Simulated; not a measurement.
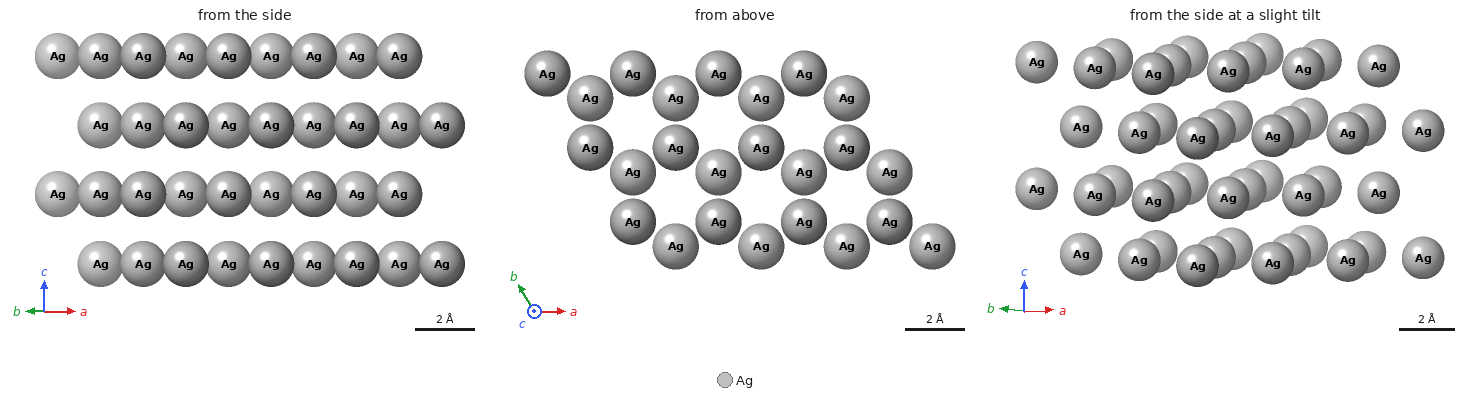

A spheres-only picture of a periodic slab, seen from the side, from above and from the side at a slight tilt. The surface normal points up in side views; the vacuum is left out. 4×3 cells are drawn in the plane, with atoms at the edges repeated.

The cell holds 4 Ag. The slab was cut from bulk Ag (P6_3/mmc).

Question: What is the slab's thickness, atom centre to atom centre?

Answer: About 7 Å from the lowest to the highest atom.

Question: Give the sequence of planes from the top.

Answer: Four planes: Ag / Ag / Ag / Ag.

Question: Which lattice plane is parallel to the surface?

Answer: (0 0 1).

Computational set-up: DFT r2SCAN, scalar-relativistic, plane waves, PAW, a basis cut at 500 eV, a 12×12×1 grid in reciprocal space, Gaussian smearing of 0.1 eV, no spin polarisation.

Question: What is the work function on either side?

Answer: 4.45 eV on both faces.

Origin of the cell: a structure as deposited in the Crystallography Open Database, from which, or from its relaxed cell, a slab was cut. The atoms were relaxed in a fixed cell with DFT r2SCAN, scalar-relativistic, plane waves, PAW, but for two held in place.

Time and hardware: a run of the r2SCAN relaxation behind this (4 atoms in its input) took 65 s of wall time on 2 threads of Intel Xeon Platinum 8488C (Sapphire Rapids), with a peak memory of 0.92 GiB. Command: `dft run input.yaml --threads 2 --pin off --max-ram 5120MiB --backend cpu --events-out ev --progress --plain --runs-dir out`. The host was shared, and the program was a development build.
